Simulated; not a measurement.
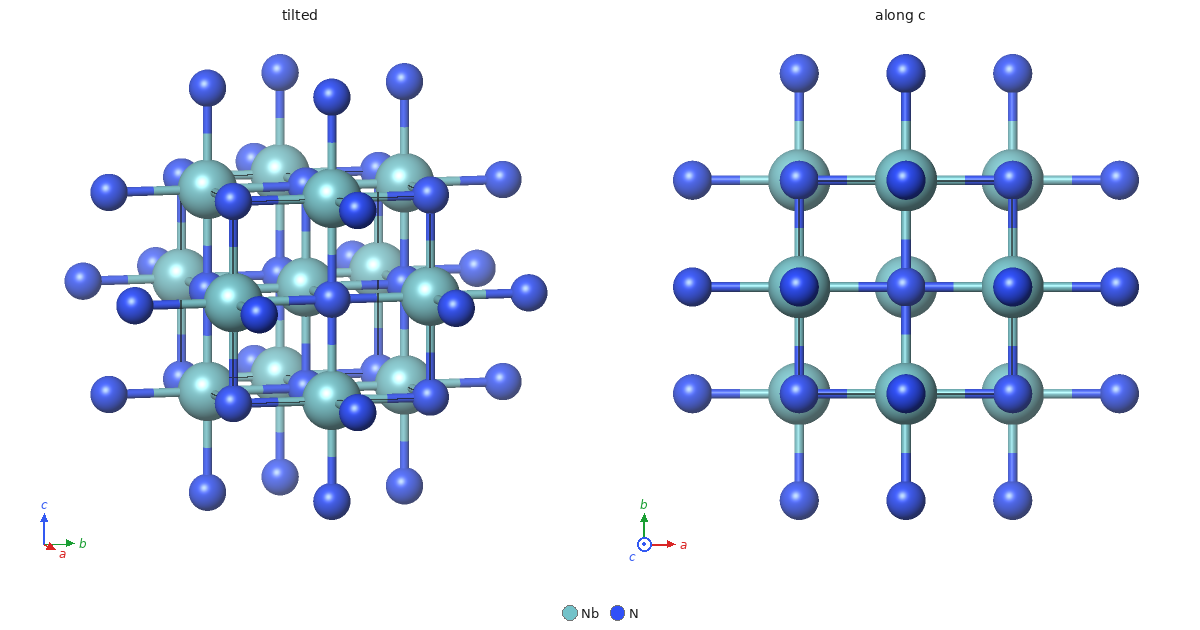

An orthographic ball-and-stick view of the structure, slightly off an axis and along the c axis. Lines trace the edges of the conventional unit cell. A few atoms beyond the faces are included. Cell: a = 4.422 Å, b = 4.422 Å, c = 4.422 Å, α = 90.00°, β = 90.00°, γ = 90.00°.

What can be read from this drawing?

Chemical formula NbN. Its lattice is face-centred cubic, its space group Fm-3m (No. 225). Among the common structure types it is rock salt (NaCl type). In the cell are 4 Nb, 4 N, which makes 4 formula units. About every Nb there are six N in an octahedral arrangement at about 2.2 Å. The coordination shell of N holds six Nb in an octahedral arrangement at about 2.2 Å. Some metal-metal contacts may not be counted. The bonds build a three-dimensional framework.

The model was built from a structure as deposited in the Crystallography Open Database. Earlier steps of the study may have refined or changed the cell and positions. It was run through an electronic-structure code as a DFT input.

Time and hardware: a run of the PBE single point behind this (2 atoms in its input) took 17 s of wall time on one thread of Arm Neoverse V1. Command: `dft run input.yaml --threads 1 --pin off --max-ram 2560MiB --backend cpu --events-out ev --progress --plain --runs-dir out`. The host was shared, and the program was a development build.
